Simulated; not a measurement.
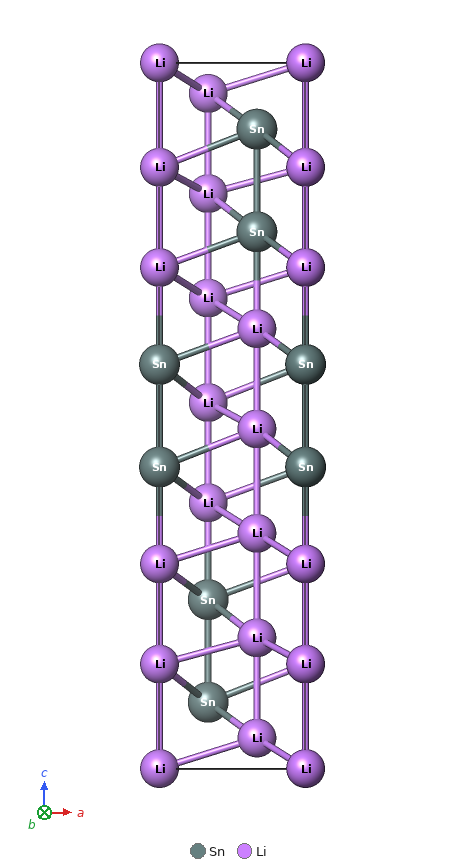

The figure gives a ball-and-stick picture of the atoms, viewed along the b axis. Thin lines show the conventional unit cell, with boundary atoms drawn in all their periodic places.

The cell is given by a = 4.80 Å, b = 4.80 Å, c = 20.09 Å, α = 90.00°, β = 90.00°, γ = 120.00°.

Bonding distances used: Li–Li up to 3.12 Å, Li–Sn up to 3.26 Å, Sn–Sn up to 3.16 Å (cut-off distances).

The composition is Li5Sn2.

Which of the Bravais lattices applies?

Answer. Rhombohedral (trigonal R) lattice; the crystal system is trigonal.

What is the topology of the bonding, in broad terms?

Answer. With all bonds counted the structure is a three-dimensional framework. Leaving out the bonds to Li, what remains is separate Sn2 groups.

Shown is a structure as deposited in the Crystallography Open Database, scaled to 103.9 % of the listed volume, as it stood before any relaxation. The program was used for an electronic-structure calculation on it.

Timing: the run behind this (7 atoms in its input) needed 60 s (wall time) on one thread (processor not recorded). The program was a development build.
